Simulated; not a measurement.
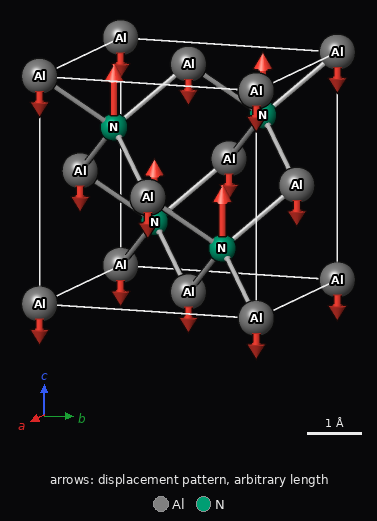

The lowest optical mode of crystalline AlN relaxed at 12 GPa, space group F-43m (No. 216), at the zone centre. The red arrows give the relative displacements of the atoms. The picture is a ball-and-stick view of the conventional cell (4 times the calculation's cell), seen slightly off an axis. Lengths and directions refer to the drawn axes.

The calculation used DFT PBE, scalar-relativistic, plane waves, PAW. Set-up: plane-wave cutoff 420 eV; k-point mesh 10 × 10 × 10; occupations fixed; target pressure 12 GPa; no spin polarisation.

Frequencies are those without the non-analytic (LO–TO) term.

### Is this crystal at a minimum with respect to the drawn distortion?

Yes: this softest mode has a real frequency, and so have all others here. That speaks for this wave vector alone: the rest of the zone isn't judged here. This is the T₂ mode (triply degenerate; one member of the set is drawn) at 687 cm⁻¹, the only optical level, infrared- and Raman-active by symmetry. The N sublattice moves against the Al sublattice, along c; the kinetic energy is shared as N 66 %, Al 34 %. Its infrared intensity is 49 (D/Å)²/amu for the set. The value is the transverse one; the longitudinal partner lies at 922 cm⁻¹.

Timing: the PBE phonon run behind this needed 13 s of wall time on one thread of Intel Xeon 6975P-C (Granite Rapids), with a peak memory of 0.49 GiB. Command: `dft run input.yaml --threads 1 --pin off --max-ram 3072MiB --backend cpu --events-out ev --progress --plain --runs-dir out`. The host was shared with other jobs. The program was a development build.
